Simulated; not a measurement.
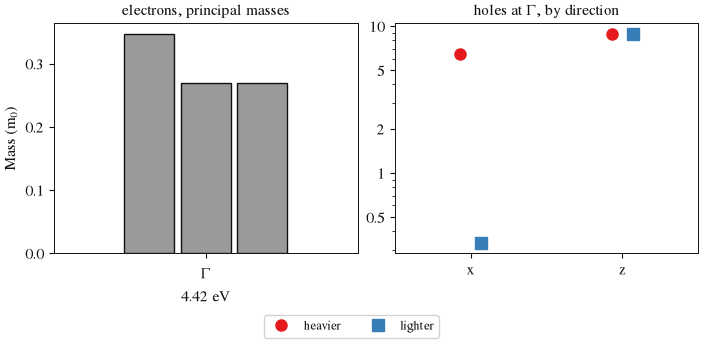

Effective masses at the band extrema of CdI2-type MgBr₂, space group P-3m1, 3 atoms in the cell, in a cell relaxed beforehand (a = 3.819 Å, c = 6.598 Å (hexagonal axes)), in units of the free-electron mass, from finite differences of the levels. Left, the three principal masses of each conduction valley, with its energy above the valence top; right, the masses of the bands that meet at the valence top.

Method: PBEsol, all-electron LAPW, no spin polarisation, no spin-orbit coupling, 8×8×4 k mesh.

### What are the masses of the lowest valley?

It lies at Γ, 4.42 eV above the valence top, with one mass of 0.346 and two of 0.27. Its 1 equivalent valley gives a density-of-states mass N^(2/3) (m1 m2 m3)^(1/3) = 0.293.

### How do the hole masses depend on direction?

Along x (in the plane) 6.41 and 0.334; along z (along c) 8.86 and 8.86.

Not shown: a further valence band at Γ, 0.043 eV under the top. Spin-orbit coupling would mix bands so close.

Spin-orbit coupling is left out, which matters for Br. LDA, GGA and most meta-GGA functionals understate gaps. Without spin-orbit coupling the bands that meet at the top aren't the heavy and light holes of experiment. An understated gap makes light masses too light.

A run of the calculation behind this (3 atoms in its input) took 18 s of wall time on one thread of Arm Neoverse V1, with a peak memory of 0.32 GiB. The command was `dft run input.yaml --threads 1 --pin off --max-ram 3072MiB --backend cpu --events-out ev --progress --plain --runs-dir out`. The host was shared, and the program was a development build.
